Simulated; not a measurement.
Run report: Ba₂NiTeO₆, band-structure calculation (part 2 of 2)

Continued. System: Ba₂NiTeO₆ (R-3m, 20 atoms in the cell). Method: DFT PBE+U, scalar-relativistic, plane waves, PAW, Ueff = 6.2 eV on Ni d, spin-polarised; cutoff 420 eV, 4×4×4 k-mesh, Gaussian smearing of 0.05 eV, collinear spins. The structure derives from an entry of the Crystallography Open Database.

Geometry of the input (Å; fractional positions):
```
2.9376  1.6960  9.6917
-2.9376  1.6960  9.6917
0.0000  -3.3920  9.6917
Ba 0.2842  0.2842  0.2842
Ba 0.7158  0.7158  0.7158
Ba 0.1259  0.1259  0.1259
Ba 0.8741  0.8741  0.8741
Ni 0.4066  0.4066  0.4066
Ni 0.5934  0.5934  0.5934
Te 0.5000  0.5000  0.5000
Te -0.0000  -0.0000  -0.0000
O  0.6122  0.1531  0.6122
O  0.6122  0.6122  0.1531
O  0.1531  0.6122  0.6122
O  0.3878  0.8469  0.3878
O  0.8469  0.3878  0.3878
O  0.3878  0.3878  0.8469
O  0.8051  0.2723  0.8051
O  0.8051  0.8051  0.2723
O  0.2723  0.8051  0.8051
O  0.1949  0.7277  0.1949
O  0.7277  0.1949  0.1949
O  0.1949  0.1949  0.7277
```

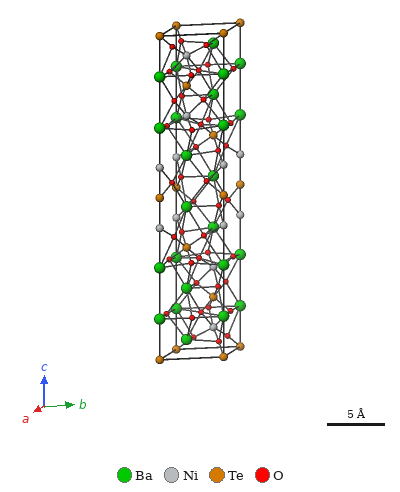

**Figure 1.** The input geometry (ball-and-stick view of the cell 3 times as large as that of the calculation, set on its symmetry axes, seen slightly off an axis).

## The program's output, continued
```
--- Forces (eV/Å), atoms counted from 1 ---
  atom   1  Ba    -0.00000000     0.00000000     0.00898393
  atom   2  Ba    -0.00000000     0.00000000    -0.00896621
  atom   3  Ba     0.00000000     0.00000000    -0.00197304
  atom   4  Ba     0.00000000    -0.00000000     0.00194734
  atom   5  Ni     0.00000000    -0.00000000    -0.00584357
  atom   6  Ni     0.00000000     0.00000000     0.00583845
  atom   7  Te     0.00000000     0.00000000    -0.00002366
  atom   8  Te     0.00000000    -0.00000000     0.00003182
  atom   9  O     -0.00376401     0.00217315    -0.00031127
  atom  10  O      0.00000000    -0.00434631    -0.00031127
  atom  11  O      0.00376401     0.00217315    -0.00031127
  atom  12  O      0.00375759    -0.00216944     0.00032569
  atom  13  O     -0.00375759    -0.00216944     0.00032569
  atom  14  O      0.00000000     0.00433889     0.00032569
  atom  15  O      0.00429501    -0.00247972    -0.00059730
  atom  16  O      0.00000000     0.00495945    -0.00059730
  atom  17  O     -0.00429501    -0.00247972    -0.00059730
  atom  18  O     -0.00429780     0.00248134     0.00058436
  atom  19  O      0.00429780     0.00248134     0.00058436
  atom  20  O     -0.00000000    -0.00496267     0.00058436
  max |Σ_I F_I| component: 5.30e-7 eV/Å
--- Stress (GPa, compression-positive) ---
        0.026070       0.000000       0.000000
        0.000000       0.026070      -0.000000
        0.000000      -0.000000      -0.021830
  P = ⅓ Tr σ = 0.0101 GPa (0.101 kbar)
--- Band table (eV; the first three rows and the last of 26) ---
  k-point 0 ↑: bands = ["-94.8177", "-92.5950", "-55.2168", "-55.1655", "-55.1655", "-53.0440", "-52.9965", "-52.9965", "-28.2375", "-28.2375", "-28.1623", "-28.1623", "-28.1572", "-28.1431", "-28.1431", "-28.0990", "-28.0810", "-28.0810", "-15.9014", "-15.8504", "-15.7549", "-15.6862", "-9.7260", "-9.5235", "-8.0263", "-7.6202", "-7.5794", "-7.5794", "-7.4972", "-7.4972", "-6.7258", "-6.7258", "-6.6251", "-6.6251", "-1.4720", "-1.4061", "-1.4061", "-1.2737", "-1.2737", "-1.1328", "-1.1328", "-1.0995", "-1.0822", "-0.9143", "-0.9143", "-0.8377", "-0.1544", "0.7719", "2.8848", "2.8848", "3.5034", "3.5773", "4.2520", "4.2520", "4.6130", "4.6189", "4.6189", "4.8981", "4.8981", "5.3507", "5.3507", "5.5040", "6.1178", "6.8560", "6.8560", "6.9769", "7.0998", "7.3325", "7.3325", "7.4309", "7.4309", "7.8363", "7.8363", "8.1594", "8.1594", "8.2861", "8.3263", "8.3263", "8.5890", "8.5890", "8.5964", "8.6592", "8.6592", "8.7039", "8.9244", "9.0946", "9.0946", "9.1853", "9.1853", "9.2879", "11.7460", "12.9087", "13.1187", "13.1187", "14.5351", "14.6879", "14.6879", "14.8159", "14.8159", "15.4063", "15.4357", "15.4357", "15.5040", "15.5040", "16.4028", "16.6415", "16.7874", "16.7874", "17.1786", "17.2816", "17.2816", "17.6353", "17.8959", "17.8959", "18.0797", "18.0797", "18.2503", "18.6507", "18.6569", "18.6569", "18.9555", "19.0367", "19.3635", "19.3780", "19.3780", "19.3962", "19.5384", "19.5672", "19.6478", "19.6478", "19.6858", "19.6858", "19.7777", "19.8585", "19.8585", "19.9495", "19.9495", "19.9592", "20.0074", "20.0074", "20.0407", "20.0407", "20.0492", "20.0504", "20.1685", "20.1685", "20.2041"]
  k-point 1 ↑: bands = ["-94.8177", "-92.5950", "-55.2168", "-55.1655", "-55.1655", "-53.0440", "-52.9965", "-52.9965", "-28.2375", "-28.2375", "-28.1623", "-28.1623", "-28.1572", "-28.1431", "-28.1431", "-28.0990", "-28.0811", "-28.0810", "-15.8835", "-15.8482", "-15.7487", "-15.6974", "-9.7554", "-9.5288", "-7.9976", "-7.6562", "-7.5984", "-7.5972", "-7.5429", "-7.5240", "-6.7896", "-6.7189", "-6.6927", "-6.6251", "-1.3994", "-1.2981", "-1.2021", "-1.2015", "-1.1922", "-1.1001", "-1.0723", "-1.0342", "-0.9811", "-0.8994", "-0.8327", "-0.8097", "0.0672", "0.7375", "2.8766", "2.8839", "3.5804", "3.7944", "4.1640", "4.2111", "4.3778", "4.5635", "4.6467", "4.8315", "4.9414", "5.2802", "5.3154", "5.5563", "6.2042", "6.5014", "6.7435", "6.8836", "7.0709", "7.2636", "7.3020", "7.3743", "7.5027", "7.5992", "7.7269", "7.9483", "8.0305", "8.0415", "8.1533", "8.2038", "8.2700", "8.3187", "8.4343", "8.4980", "8.4988", "8.5557", "8.8325", "8.8871", "9.0338", "9.0695", "9.1391", "9.2059", "12.1946", "12.9469", "13.1355", "13.4286", "15.0130", "15.0138", "15.1214", "15.3954", "15.4699", "15.6162", "15.8775", "15.9845", "16.0188", "16.1055", "16.6142", "16.7917", "16.9696", "17.0684", "17.1132", "17.1630", "17.3462", "17.6048", "17.8678", "17.9361", "18.0619", "18.3176", "18.3549", "18.4119", "18.6356", "18.8177", "18.8812", "19.0255", "19.1113", "19.1574", "19.2342", "19.3687", "19.4265", "19.5307", "19.5975", "19.6077", "19.6762", "19.7290", "19.8000", "19.8606", "19.8748", "19.9238", "19.9413", "19.9645", "19.9879", "20.0068", "20.0250", "20.0273", "20.0677", "20.0818", "20.1348", "20.1386", "20.1509"]
  k-point 2 ↑: bands = ["-94.8177", "-92.5950", "-55.2168", "-55.1655", "-55.1655", "-53.0440", "-52.9965", "-52.9965", "-28.2375", "-28.2375", "-28.1624", "-28.1623", "-28.1572", "-28.1431", "-28.1431", "-28.0990", "-28.0811", "-28.0810", "-15.8597", "-15.8507", "-15.7372", "-15.7148", "-9.7841", "-9.5359", "-7.9567", "-7.7003", "-7.6428", "-7.6162", "-7.5545", "-7.5504", "-6.8377", "-6.7817", "-6.7123", "-6.6262", "-1.2223", "-1.1529", "-1.1518", "-1.1429", "-1.0990", "-1.0330", "-1.0012", "-0.9140", "-0.9106", "-0.8998", "-0.7745", "-0.7532", "0.2537", "0.7140", "2.8698", "3.0259", "3.5639", "3.6318", "4.0974", "4.1713", "4.4847", "4.5050", "4.6882", "4.9722", "5.0281", "5.2217", "5.2752", "5.4838", "6.1259", "6.2432", "6.6194", "6.8150", "6.9369", "7.0231", "7.1839", "7.2469", "7.3344", "7.6403", "7.6473", "7.7054", "7.7864", "7.8715", "7.9286", "8.0342", "8.0575", "8.1519", "8.3155", "8.3321", "8.4446", "8.5189", "8.7385", "8.7630", "9.0075", "9.0178", "9.1264", "9.2020", "12.3068", "13.1443", "13.1771", "13.8788", "15.4722", "15.6164", "15.7950", "15.8464", "16.0213", "16.2157", "16.2509", "16.3564", "16.4420", "16.5128", "16.7209", "16.8131", "16.8596", "17.0164", "17.0977", "17.5844", "17.6013", "17.7173", "17.8584", "17.8850", "17.9215", "18.0397", "18.2064", "18.2413", "18.5817", "18.7028", "18.7546", "18.9145", "19.2023", "19.2435", "19.3340", "19.3842", "19.4960", "19.5788", "19.5920", "19.6712", "19.6962", "19.7999", "19.8201", "19.8271", "19.8760", "19.9077", "19.9338", "19.9342", "19.9350", "19.9822", "19.9968", "20.0274", "20.0328", "20.0455", "20.0641", "20.0834", "20.1427"]
  k-point 12 ↓: bands = ["-94.8177", "-92.5950", "-55.2168", "-55.1655", "-55.1655", "-53.0440", "-52.9965", "-52.9965", "-28.2375", "-28.2375", "-28.1623", "-28.1623", "-28.1572", "-28.1431", "-28.1431", "-28.0990", "-28.0811", "-28.0811", "-15.8893", "-15.8665", "-15.7502", "-15.6871", "-9.7253", "-9.5281", "-7.9661", "-7.6824", "-7.5724", "-7.5724", "-7.5060", "-7.5060", "-6.7172", "-6.7172", "-6.6318", "-6.6318", "-1.4041", "-1.4041", "-1.3207", "-1.3122", "-1.3122", "-1.2923", "-1.1075", "-1.1075", "-1.0672", "-0.8996", "-0.8996", "-0.7997", "-0.0694", "0.6544", "2.8761", "2.8761", "3.4685", "3.6301", "4.2596", "4.2596", "4.6078", "4.6200", "4.6200", "4.9672", "4.9672", "5.2452", "5.2452", "5.4022", "6.2088", "6.9444", "6.9444", "7.0650", "7.2716", "7.2716", "7.3144", "7.5513", "7.5513", "7.7222", "7.7222", "8.0115", "8.0115", "8.2850", "8.3298", "8.3298", "8.3931", "8.4107", "8.6105", "8.6105", "8.7599", "8.7599", "9.0944", "9.0944", "9.1202", "9.1698", "9.2395", "9.2395", "12.0781", "12.8093", "13.1343", "13.1343", "14.3423", "14.3423", "14.5525", "14.7816", "14.7816", "15.3763", "15.6318", "15.6318", "15.9649", "15.9649", "16.3715", "16.3715", "16.6039", "16.6470", "16.8215", "17.1833", "17.1833", "17.2764", "18.0424", "18.0424", "18.2225", "18.2225", "18.2436", "18.8072", "18.8082", "18.8082", "18.8672", "19.0525", "19.0525", "19.1881", "19.2766", "19.4255", "19.5720", "19.5720", "19.6480", "19.6988", "19.8261", "19.8261", "19.8277", "19.8910", "19.9082", "19.9082", "19.9818", "19.9818", "19.9929", "19.9929", "20.0495", "20.0499", "20.0600", "20.0600", "20.0963", "20.0963", "20.2067"]
Occupation matrices written to [file]
--- Löwdin populations: 20 sites ---
  site symbol       q [e]    m [muB]
     0     Ba      8.2639     0.0001
     1     Ba      8.2639    -0.0001
     2     Ba      8.2676    -0.0015
     3     Ba      8.2676     0.0015
     4     Ni     16.7455     1.7170
     5     Ni     16.7455    -1.7170
     6     Te     13.4879     0.0000
     7     Te     13.3954     0.0000
     8      O      7.0401     0.0482
     9      O      7.0401     0.0482
    10      O      7.0401     0.0482
    11      O      7.0401    -0.0482
    12      O      7.0401    -0.0482
    13      O      7.0401    -0.0482
    14      O      7.0644    -0.0243
    15      O      7.0644    -0.0243
    16      O      7.0644    -0.0243
    17      O      7.0644     0.0243
    18      O      7.0644     0.0243
    19      O      7.0644     0.0243
  spilling = 0.010753 (of n_electrons = 180.000000)
--- Occupation matrices: 2 shells (run DFT+U table (all-electron-ortho-atomic); ε = 3.35e-5) ---
  Ni4 d_3D: site group C3v (3m)
  Ni4 d_3D up     Tr n = 4.9810  λ = 0.994 0.994 0.996 0.999 0.999  [2× x2-y2 0.26 E(1.00) | z2 1.00 A1(1.00) | 2× xz 0.26 E(1.00)]
  Ni4 d_3D dn     Tr n = 3.2528  λ = 0.132 0.132 0.994 0.997 0.997  [2× xz 0.33 E(1.00) | z2 1.00 A1(1.00) | 2× x2-y2 0.33 E(1.00)]
  Ni5 d_3D: site group C3v (3m)
  Ni5 d_3D up     Tr n = 3.2528  λ = 0.132 0.132 0.994 0.997 0.997  [2× xz 0.33 E(1.00) | z2 1.00 A1(1.00) | 2× x2-y2 0.33 E(1.00)]
  Ni5 d_3D dn     Tr n = 4.9810  λ = 0.994 0.994 0.996 0.999 0.999  [2× x2-y2 0.26 E(1.00) | z2 1.00 A1(1.00) | 2× xz 0.26 E(1.00)]
  Tr n, λ and their labels are of the run-group-symmetrised matrices; stabiliser: 12 of 24 elements of G0×{1,Θ} (closed), max defect 1.2e-7 at τ = 7.1e-6
```

## Summary

- outcome: converged
- space group (tolerance 0.01 Å): R-3m (166)
- electrons treated: 180
- free energy: −56250.8585 eV
- Fermi energy: 10.517 eV
- gap on the k-point mesh: 2.46 eV
- gap on the band path: 2.46 eV
- net moment of the cell: 0.00 μB
- integrated absolute moment: 4.03 μB
- pressure: 0.01 GPa
- largest force (length of the vector): 0.009 eV/Å
- hardware: 8 threads of Intel Xeon @ 2.50GHz (Skylake/Cascade Lake), 189 GiB of memory available, shared host
- wall time: 3.1 min (CPU time 23 min)
- peak memory: 5.5 GiB

Gaps of Fe, Co and Ni magnets come out somewhat low on these PAW datasets. Spin-orbit coupling is left out, which matters for Te.
